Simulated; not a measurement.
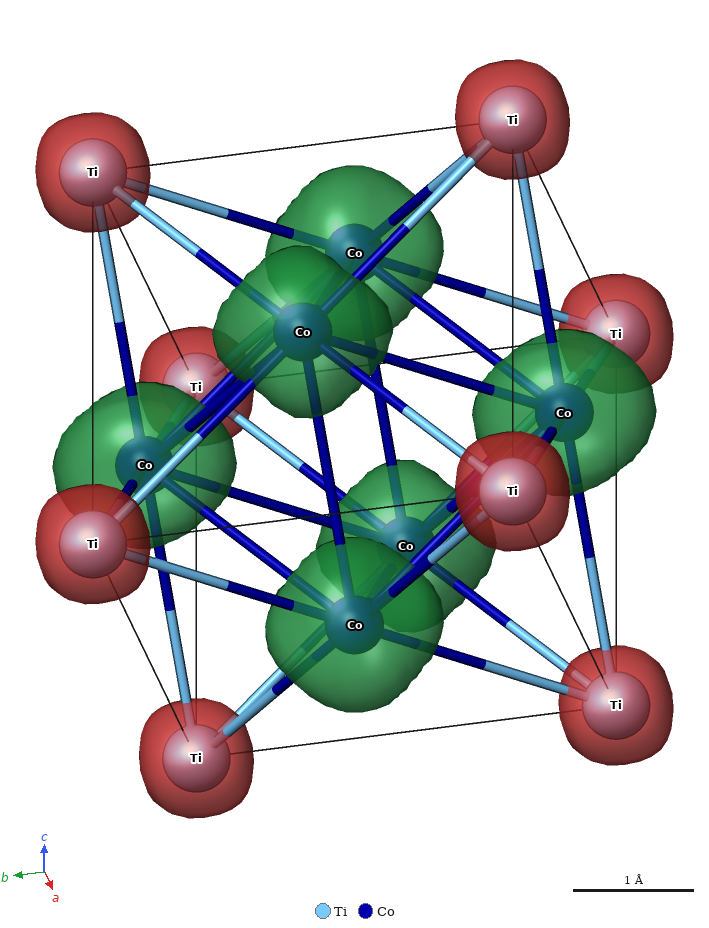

Figure. TiCo3. Isosurfaces of the magnetisation density (up minus down) at +0.15 (green) and −0.15 e/Å³ (red), seen at an oblique angle. Sticks mark near contacts.

Space group Pm-3m; spin-polarised.

Theory: DFT PBE, scalar-relativistic, plane waves, PAW.

The density is the valence pseudo-density of a PAW calculation; it isn't the true density close to the nuclei.

```
Ti Co
1.0
     3.60470    0.00000    0.00000
     0.00000    3.60470    0.00000
     0.00000    0.00000    3.60470
Ti Co
1 3
Direct
  0.00000 0.00000 0.00000
  0.00000 0.50000 0.50000
  0.50000 0.00000 0.50000
  0.50000 0.50000 0.00000
```

### Describe the spin distribution.

The largest spin moments sit on Ti: −0.4 μB; Co: +1.1 μB (×3) in one cell of 4 atoms: ferrimagnetic (opposed moments on unlike sites) in this solution. The cell of the calculation (4 atoms) carries 2.7 μB of net spin moment.

A run of the PBE cell relaxation behind this (4 atoms in its input) took 87 s on one thread of Intel Xeon 6975P-C (Granite Rapids). The host was shared with other jobs. The program was a development build.
